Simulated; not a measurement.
## ReSe2: 5 runs along one coordinate

System: ReSe2 (P-1, 12 atoms in the cell).
Method: Kohn-Sham DFT of a periodic cell, revPBE with D3(BJ), built-in PAW, no spin polarisation.

The 5 runs differ only in the geometry, by an even scaling of the cell at fixed fractional positions. The structure derives from an entry of the Crystallography Open Database.

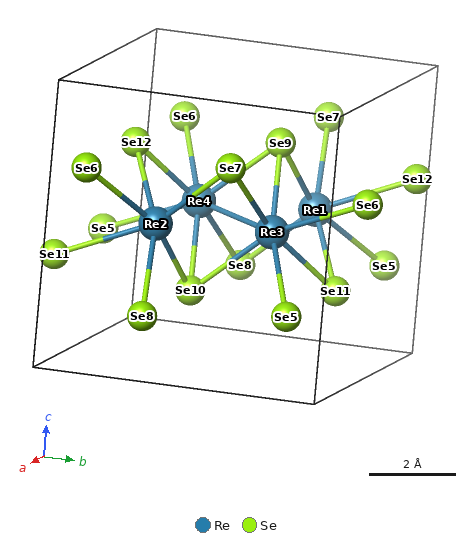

Figure 1. The structure of run 3 (ball-and-stick view of the cell of the calculation, seen slightly off an axis; bonded neighbours outside the cell are drawn too; atoms are numbered from 1 in the order of the input).

**Input of run 3**
```yaml
crystal:
  lattice:
    - [6.6065, 0.0, 0.0]
    - [-3.2505440691, 5.881070261, 0.0]
    - [-1.7331874072, -1.2020717223, 6.3879812794]
  atoms:
    - { symbol: Re, position: [0.2526, 0.6973, 0.5057] }
    - { symbol: Re, position: [0.7474, 0.3027, 0.4943] }
    - { symbol: Re, position: [0.6962, 0.698, 0.5063] }
    - { symbol: Re, position: [0.3038, 0.302, 0.4937] }
    - { symbol: Se, position: [0.0107, 0.8779, 0.2911] }
    - { symbol: Se, position: [0.9893, 0.1221, 0.7089] }
    - { symbol: Se, position: [0.017, 0.638, 0.778] }
    - { symbol: Se, position: [0.983, 0.362, 0.222] }
    - { symbol: Se, position: [0.5125, 0.64, 0.7772] }
    - { symbol: Se, position: [0.4875, 0.36, 0.2228] }
    - { symbol: Se, position: [0.5107, 0.8779, 0.2911] }
    - { symbol: Se, position: [0.4893, 0.1221, 0.7089] }
hamiltonian:
  xc: revpbe
  pseudopotentials: { kind: paw }
  dispersion: d3bj
kpoints:
  mp_grid: { grid: [5, 5, 4] }
scf:
  occupations: { method: fermi_dirac, width: 0.05 }
output:
  forces: true
  stress: true
  eigenvalues: true
```

Command:
```bash
dft run input.yaml --threads 2 --pin off --max-ram 5120MiB --backend cpu --events-out ev --progress --plain --runs-dir out
```

Run 4 differs from it as follows:
```diff
-    - [6.6065, 0.0, 0.0]
-    - [-3.2505440691, 5.881070261, 0.0]
-    - [-1.7331874072, -1.2020717223, 6.3879812794]
+    - [6.6502529307, 0.0, 0.0]
+    - [-3.2720714784, 5.9200188812, 0.0]
+    - [-1.744665804, -1.2100326942, 6.4302870241]
```

**Results, with one run withheld**

```tsv
run	volume per atom (Å³)	free energy per atom, from the lowest run given (meV)	pressure (GPa)	gap on the mesh (eV)
1	19.856	29.61	9.20	0.75
2	20.269	10.49	5.67	0.74
3	20.683	0.00	2.51	0.73
4	21.096	?	?	?
5	21.924	11.87	−5.15	0.70
```

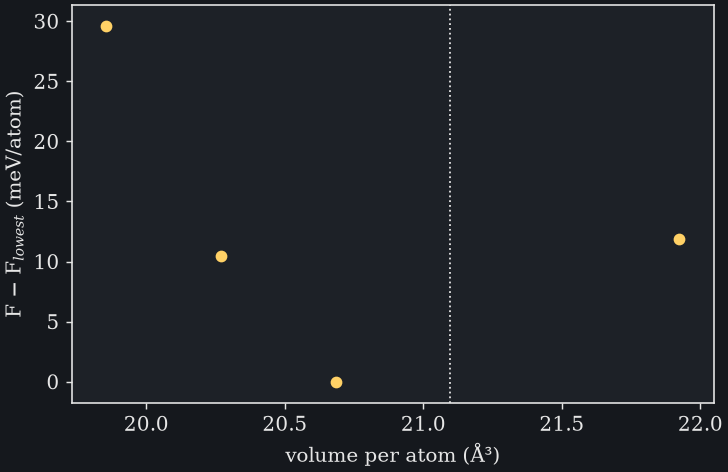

Figure 2. Free energy per atom of the runs given; the dotted line marks run 4.

Estimate the energy of run 4 from the others.

A quadratic polynomial in V^(−2/3) (the Birch–Murnaghan form), fitted to the 4 runs given, misses them by at most 0.04 meV per atom. With x = V^(−2/3) − 0.13282 Å⁻², it reads F = 0.36674 + 3955.6 x + 1.1986e+06 x² (meV per atom). At run 4 it gives −2.85 meV per atom, and the run itself gives −2.75. The slope of the fit gives a pressure −dF/dV of −0.30 GPa there, and the run prints −0.33 GPa. The fit has its minimum at 21.050 Å³ per atom, where V d²F/dV² gives 140 GPa. Cell shape and fractional positions are held, so this is the stiffness under even scaling; the relaxed bulk modulus wasn't computed and can be far lower in a crystal of layers, chains or molecules like this one. The gap on the mesh goes, without turning, from 0.75 eV in run 1 to 0.70 eV in run 5; run 4 has 0.72 eV. These are gaps of this functional on this mesh, which can miss the band edges; they aren't the measured gap.

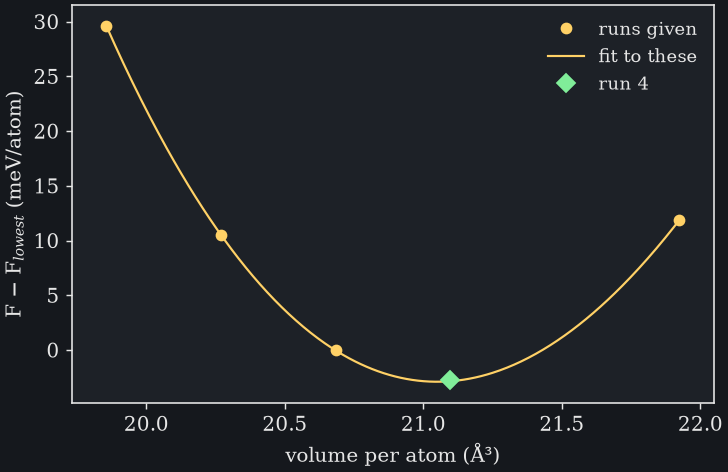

Figure 3. The fit and the withheld run.

**Output, shortened to warnings, some set-up lines, iterations and results (run 4)**
```
Basis set: ecut = 420 eV, 4967 PW (Γ), exchange–correlation on 90×96×96 points (8 copies of the dense FFT grid, shifted against one another)
Symmetry: 2 space group operations
k-points: 51 of 100
Initial density: superposition of atomic densities (neutral atoms: chi_scale 0, normalization atom), corrected by the library's trained network
[...]
SCF iter   1: F=—  HF=-87309.208124 eV  |F-HF|=—  |Δ(HF+E_count)|=         —  Δρ=6.90e-3  dr2=6.02e-2  ethr=1.77e-3  ⟨swp⟩=6.1  Hψ=19979  notcnv=0  defer=27
SCF iter   2: F=—  HF=-87309.217681 eV  |F-HF|=—  |Δ(HF+E_count)|=   9.56e-3  Δρ=3.91e-3  dr2=2.09e-2  ethr=3.20e-5  ⟨swp⟩=2.0  Hψ=7249  notcnv=0  defer=196
SCF iter   3: F=—  HF=-87309.226195 eV  |F-HF|=—  |Δ(HF+E_count)|=   8.51e-3  Δρ=2.05e-3  dr2=2.09e-2  ethr=1.11e-5  ⟨swp⟩=2.0  Hψ=7349  notcnv=0  defer=41
SCF iter   4: F=—  HF=-87309.225084 eV  |F-HF|=—  |Δ(HF+E_count)|=   1.11e-3  Δρ=6.03e-4  dr2=1.80e-3  ethr=1.11e-5  ⟨swp⟩=2.0  Hψ=6140  notcnv=0  defer=41
SCF iter   5: F=—  HF=-87309.225120 eV  |F-HF|=—  |Δ(HF+E_count)|=   3.64e-5  Δρ=2.61e-4  dr2=3.16e-4  ethr=9.58e-7  ⟨swp⟩=2.0  Hψ=6608  notcnv=0  defer=41
SCF iter   6: F=—  HF=-87309.225274 eV  |F-HF|=—  |Δ(HF+E_count)|=   1.53e-4  Δρ=1.03e-4  dr2=4.89e-5  ethr=1.68e-7  ⟨swp⟩=2.0  Hψ=7040  notcnv=0  defer=41
SCF iter   7: F=—  HF=-87309.225128 eV  |F-HF|=—  |Δ(HF+E_count)|=   1.46e-4  Δρ=4.58e-5  dr2=1.13e-5  ethr=2.60e-8  ⟨swp⟩=2.0  Hψ=10107  notcnv=0  defer=85
SCF iter   8: F=—  HF=-87309.225142 eV  |F-HF|=—  |Δ(HF+E_count)|=   1.42e-5  Δρ=1.26e-5  dr2=5.17e-7  ethr=6.03e-9  ⟨swp⟩=2.0  Hψ=7414  notcnv=0  defer=85
SCF iter   9: F=-87309.225144 eV  HF=-87309.225144 eV  |F-HF|=1.90e-7  |Δ(HF+E_count)|=   1.27e-6  Δρ=5.22e-6  dr2=7.93e-8  ethr=5.32e-11  ⟨swp⟩=9.9  Hψ=23239  notcnv=0
SCF 1 converged in 9 iterations: F = -87309.225144 eV  dr2 = 7.93e-8
SCF converged after 9 iterations
Free energy (F): -87309.225144 eV
Harris-Foulkes:  -87309.225144 eV  (|F-HF|=1.90e-7)
Internal energy: -87309.225039 eV  (E = F + TS)
E sigma→0 (E₀):  -87309.225091 eV
Entropy (-TS):   -0.000105 eV (-0.009 meV/atom)
Fermi energy:    12.669120 eV
--- Per-component energies (eV) ---
  E_band       = -3602.974381
  E_kinetic    = 3116.369223
  E_local      = -26007.805167  (includes V_loc(G=0)·N_el)
  E_nonlocal   = -4572.985353
  E_hartree    = 12338.150177
  E_xc         = -2452.358542
  E_vxc        = -2001.897797  (∫ρ·V_xc dr)
  E_paw        = -49996.669775  (= ΣΔE_a)
  E_vpaw       = 1187.045991  (= ΣTr[D̂ρ^β])
  E_aug_tail   = -0.004916  (compensation charges beyond the density's cutoff)
  E_ewald      = -19722.519380
  E_disp       = -9.768677  (pairwise vdW)
  E_core_change = -1.632628  (= ΣΔE_core)
  E_smearing   = -0.000105  (= −TS)
  E_closure    = 0.000000  (closes the sum)
  Σ components = -87309.225144   (vs F -87309.225144, Δ=0.00e0)
--- Forces (eV/Å), atoms counted from 1 ---
  atom   1  Re    -1.10681460    -0.96089885    -0.94863451
  atom   2  Re     1.10681460     0.96089885     0.94863451
  atom   3  Re     1.38936933     0.83214430     0.14931448
  atom   4  Re    -1.38936933    -0.83214430    -0.14931448
  atom   5  Se     0.14856431    -0.55558598     0.52969979
  atom   6  Se    -0.14856431     0.55558598    -0.52969979
  atom   7  Se    -0.30115986     0.47627476    -0.99481496
  atom   8  Se     0.30115986    -0.47627476     0.99481496
  atom   9  Se     0.60568572    -0.93253549     2.29907376
  atom  10  Se    -0.60568572     0.93253549    -2.29907376
  atom  11  Se    -0.38277089     1.29896529    -1.47323983
  atom  12  Se     0.38277089    -1.29896529     1.47323983
  max |Σ_I F_I| component: 0.00e0 eV/Å
--- Stress (GPa, compression-positive) ---
       -2.035943      -1.112163       1.194664
       -1.112163      -0.342474      -2.465250
        1.194665      -2.465250       1.390233
  P = ⅓ Tr σ = -0.3294 GPa (-3.294 kbar)
```

Notes: Points of doubt noted for this run: forces on files of another functional. Spin–orbit coupling is left out, which matters for Re.

Cost: 5 timed runs behind this (revPBE+D3(BJ) single point; inputs of 12 atoms) needed 48 to 50 s of wall time each (median 50 s), on 2 threads of AMD EPYC 7R43 (Zen 3). The hosts were shared, so the times are rough. The program was a development build.
